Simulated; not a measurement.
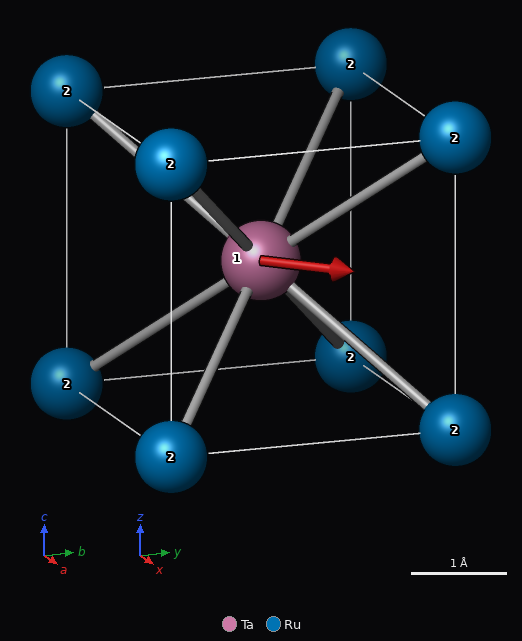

A crystal of TaRu (Pm-3m): the whole Ta sublattice is shifted rigidly, along Cartesian [1 1 0], all else fixed. The picture shows the reference cell. The red arrows give the direction of positive displacement. The picture is a ball-and-stick view of the cell of the calculation, seen slightly off an axis.

These are results of an electronic-structure code, DFT r2SCAN, scalar-relativistic, plane waves, PAW, not measurements. Set-up: plane-wave cutoff 500 eV; k-point mesh 16 × 16 × 16; occupations gaussian; smearing width 0.15 eV; no spin polarisation. Energies (free energies at the smearing named) are counted from the cell as listed in its source, which wasn't relaxed.

```
CELL_PARAMETERS angstrom
3.18700 0.00000 0.00000
0.00000 3.18700 0.00000
0.00000 0.00000 3.18700
ATOMIC_POSITIONS crystal
Ta 0.50000 0.50000 0.50000
Ru 0.00000 0.00000 0.00000
```

Give the energy at each point (the displacement: −0.1000, −0.0750, −0.0500, −0.0250, 0.0000, 0.0250, 0.0500, 0.0625, 0.0750, 0.0875, 0.1000 Å).

| displacement (Å) | energy change (meV/cell) |
| --- | --- |
| −0.1000 | 19.6 |
| −0.0750 | 10.9 |
| −0.0500 | 4.8 |
| −0.0250 | 1.2 |
| 0.0000 | 0.0 |
| 0.0250 | 1.2 |
| 0.0500 | 4.8 |
| 0.0625 | 7.5 |
| 0.0750 | 10.9 |
| 0.0875 | 14.9 |
| 0.1000 | 19.6 |

Points that are alike by symmetry were computed once.

The lowest computed point lies at the displacement 0.00 Å (0.0 meV/cell). At the ends of the scan the energy is 19.6 meV/cell (−0.10 Å) and 19.6 meV/cell (0.10 Å). The curvature at zero is about 3.8 eV/Å² per cell. The well is symmetric. At the highest point the shortest interatomic distance is 2.68 Å, against 2.76 Å in the reference. The distortion takes the space group from Pm-3m to Amm2.

Cost: 7 of the runs behind this (r2SCAN single point; inputs of 2 atoms) needed 6.6 to 95 s of wall time each (median 73 s), on one thread of Arm Neoverse V2 or Intel Xeon Platinum 8488C (Sapphire Rapids). Launch command: `dft run input.yaml --threads 1 --pin off --max-ram 2560MiB --backend cpu --events-out ev --progress --plain --runs-dir out`. The hosts were shared, so the times are rough. The program was a development build.
